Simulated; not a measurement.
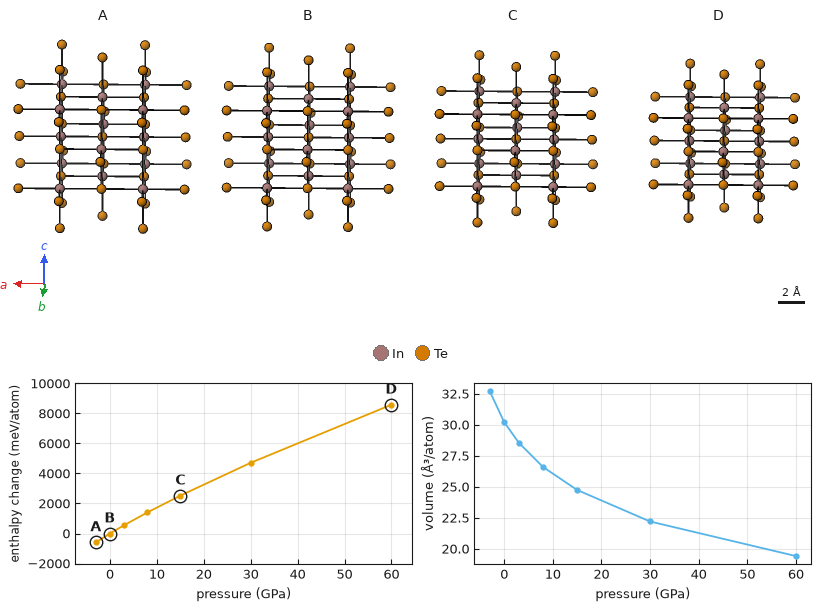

Members of a series of calculations on crystalline InTe (set up in Fm-3m), marked on the first curve. Style: ball-and-stick. Shown: the conventional cell (4 times the calculation's cell), from a free direction. Lengths and directions refer to the drawn axes.

The calculation used DFT r2SCAN, scalar-relativistic, plane waves, PAW. Settings: plane-wave cutoff 500 eV; occupations gaussian; smearing width 0.1 eV; no spin polarisation. The k-mesh is chosen for each cell (12×12×12, 14×14×14).

**Describe the series.**

The structure is relaxed at several pressures. A (pressure −3.0 GPa): enthalpy change −587 meV/atom, volume 32.73 Å³ per atom. B (pressure 0.0 GPa): enthalpy change 0.0 meV/atom, volume 30.21 Å³ per atom. C (pressure 15.0 GPa): enthalpy change 2526 meV/atom, volume 24.75 Å³ per atom. D (pressure 60.0 GPa): enthalpy change 8586 meV/atom, volume 19.42 Å³ per atom. The rest compares A with D. The volume changes by −40.7 %, with a = b = c 6.398 → 5.375 Å (−16.0 %). Among the bonded contacts that change: In–Te 3.199 → 2.688 Å.

Timing: 7 of the runs behind this (inputs of 2 atoms) took 44 to 67 s of wall time each (median 48 s), on one thread (processor not recorded). Among them: r2SCAN cell relaxation, 48 s. The program was a development build.
